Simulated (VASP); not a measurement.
This input was run:

POSCAR:
```
SiO2
1.0
    4.9165578074      0.0000000000      0.0000000000
   -2.4582789037      4.2578639604      0.0000000000
    0.0000000000      0.0000000000      5.4316252501
Si O
3 6
Direct
    0.4687982300      0.0000000000      0.6666666667
    0.5312017700      0.5312017700      0.0000000000
    0.0000000000      0.4687982300      0.3333333333
    0.7314397900      0.1445383600      0.4521804000
    0.8554616400      0.5869014300      0.1188470667
    0.4130985700      0.2685602100      0.7855137333
    0.2685602100      0.4130985700      0.2144862667
    0.5869014300      0.8554616400      0.8811529333
    0.1445383600      0.7314397900      0.5478196000
```

INCAR.step1:
```
SYSTEM = SiO2
PREC     = Accurate       ! precision mode
ENCUT    = 520            ! plane-wave cutoff, eV
EDIFF    = 1E-6           ! SCF threshold, eV
ISMEAR   = 0              ! smearing method
SIGMA    = 0.02           ! smearing width, eV
LREAL    = .False.        ! projectors in reciprocal space
LASPH    = .True.         ! aspherical terms in the spheres
NELM     = 80             ! most SCF steps
ALGO     = Normal         ! electronic algorithm
ISIF     = 2              ! what is computed and relaxed
LWAVE    = .False.        ! write WAVECAR
LCHARG   = .True.         ! write CHGCAR
GGA      = CA             ! functional
```

KPOINTS.step1:
```
Automatic mesh
0
Gamma
  5 5 4
  0 0 0
```

INCAR.step2:
```
SYSTEM = SiO2
PREC     = Accurate       ! precision mode
ENCUT    = 520            ! plane-wave cutoff, eV
EDIFF    = 1E-6           ! SCF threshold, eV
ISMEAR   = -5             ! smearing method
SIGMA    = 0.02           ! smearing width, eV
LREAL    = .False.        ! projectors in reciprocal space
LASPH    = .True.         ! aspherical terms in the spheres
NELM     = 80             ! most SCF steps
ALGO     = Normal         ! electronic algorithm
ISIF     = 2              ! what is computed and relaxed
LWAVE    = .False.        ! write WAVECAR
LCHARG   = .False.        ! write CHGCAR
GGA      = CA             ! functional
LORBIT   = 11             ! projections on sites
NEDOS    = 2001           ! points of the DOS
ICHARG   = 11             ! starting density
```

KPOINTS.step2:
```
Automatic mesh
0
Gamma
  8 8 6
  0 0 0
```

System: SiO₂, space group P3_221 (No. 154), 9 atoms in the cell.

Level of theory: LDA, VASP PAW LDA potentials, release 64 (Si, O), no spin polarisation, no spin-orbit coupling, 5×5×4 k mesh in the self-consistent step, 520 eV cutoff; code VASP.

What does the calculation give for the electronic structure?

There is a gap; over the k points computed it is 5.71 eV. By projected weight, the top eV of the valence band is O p almost alone (inside the spheres).

The density of states was taken on a 8×8×6 mesh with the tetrahedron method. LDA, GGA and most meta-GGA functionals understate gaps.

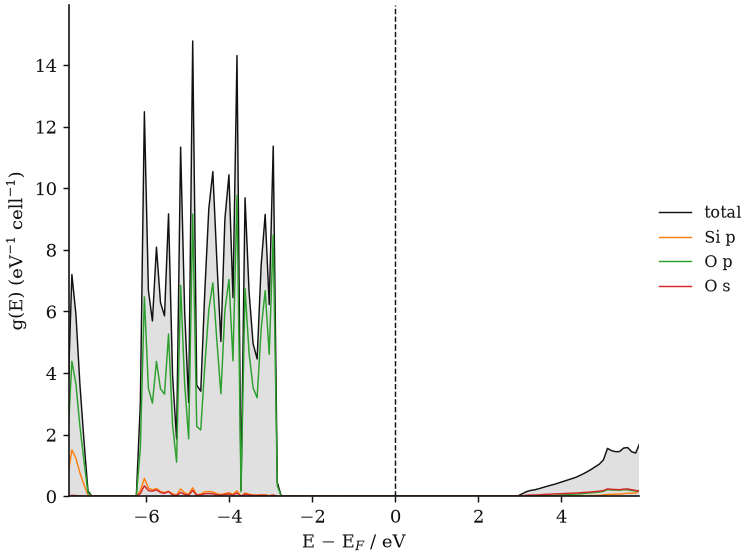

Density of states. Energies are counted from the Fermi level. The partial curves are projected inside the PAW spheres; the rest of the total lies in parts that aren't drawn and between the spheres.

The VASP run behind this (9 atoms in its input) took 1.7 min on one MPI rank of Intel Xeon Platinum 8375C (Ice Lake). Command: `mpirun -np 1 vasp_std > vasp.out`. The host was shared with other jobs.
